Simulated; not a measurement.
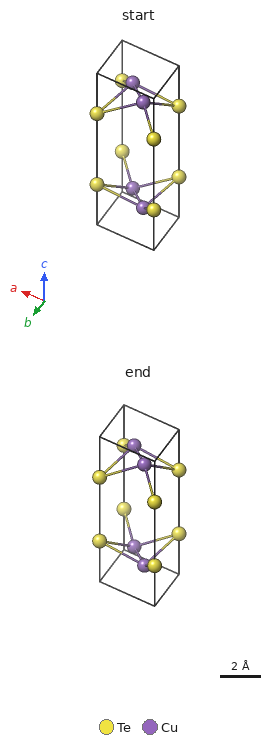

The structure of solid Cu2Te (set up in P6/mmm) before (top) and after (bottom) a relaxation, at one scale.

A ball-and-stick model of the cell of the calculation, seen from a free direction.

The run lets cell and atoms move.

Level of theory: Kohn-Sham DFT of a periodic cell, PBEsol, built-in PAW.

Input file:
```yaml
crystal:
  lattice:
    - [4.3040142329, 0.0, 0.0]
    - [-2.1520071164, 3.7273856639, 0.0]
    - [0.0, 0.0, 8.523477]
  atoms:
    - { symbol: Te, position: [0.0, 0.0, 0.733812] }
    - { symbol: Te, position: [0.0, 0.0, 0.266188] }
    - { symbol: Cu, position: [0.6666666667, 0.3333333333, 0.848046] }
    - { symbol: Cu, position: [0.3333333333, 0.6666666667, 0.848046] }
    - { symbol: Cu, position: [0.3333333333, 0.6666666667, 0.151954] }
    - { symbol: Cu, position: [0.6666666667, 0.3333333333, 0.151954] }
hamiltonian:
  xc: pbesol
  pseudopotentials: { kind: paw }
kpoints:
  mp_grid: { grid: [7, 7, 3] }
scf:
  occupations: { method: fermi_dirac, width: 0.05 }
output:
  forces: true
  stress: true
  eigenvalues: true
relax:
  f_tol: 0.01
  max_steps: 40
  cell: { stress_tol: 0.05, p_target: 2.0 }
```

Command:
```bash
dft run input.yaml --threads 2 --pin off --max-ram 5632MiB --backend cpu --events-out ev --progress --plain --runs-dir out
```

Question: Summarise the run.

Answer: After 5 accepted moves (6 points after the start) the energy has fallen by 5.8 meV per atom. With the target pressure of 2 GPa, the enthalpy E + pV changes by −35.5 meV per atom. Largest force component: 0.27 eV/Å at the start, 0.0006 eV/Å at the end. The pressure goes from −3.23 to 2.01 GPa. The SCF was repeated once at an unchanged geometry on a basis and grid sized afresh for the cell, which shifted the energy by 1.0 meV per atom at most. The largest moves relative to the cell, 0.11 Å, are those of Te atoms. Largest moves by element: Te 0.11 Å, Cu 0.01 Å. The volume changes by −10.4 %, with a = b 4.304 → 4.167 Å (−3.2 %), c 8.523 → 8.143 Å (−4.5 %). Some distances before and after: Te–Te 3.986 → 3.583 Å, Cu–Cu 2.590 → 2.462 Å, Cu–Cu 2.485 → 2.406 Å, Cu–Te 2.669 → 2.625 Å. Bond angles that change, for instance: Cu–Te–Cu 137.2° → 132.9°, Cu–Te–Cu 107.5° → 105.1°. The space group stays P6/mmm (No. 191).

Limits of the set-up: layers or molecules are held without a dispersion correction, so any spacing between them is unreliable.

Timing: the PBEsol cell relaxation behind this (6 atoms in its input) took 17 s of wall time on 2 threads of Intel Xeon 6975P-C (Granite Rapids), with a peak memory of 0.56 GiB. The host was shared with other jobs. The program was a development build.
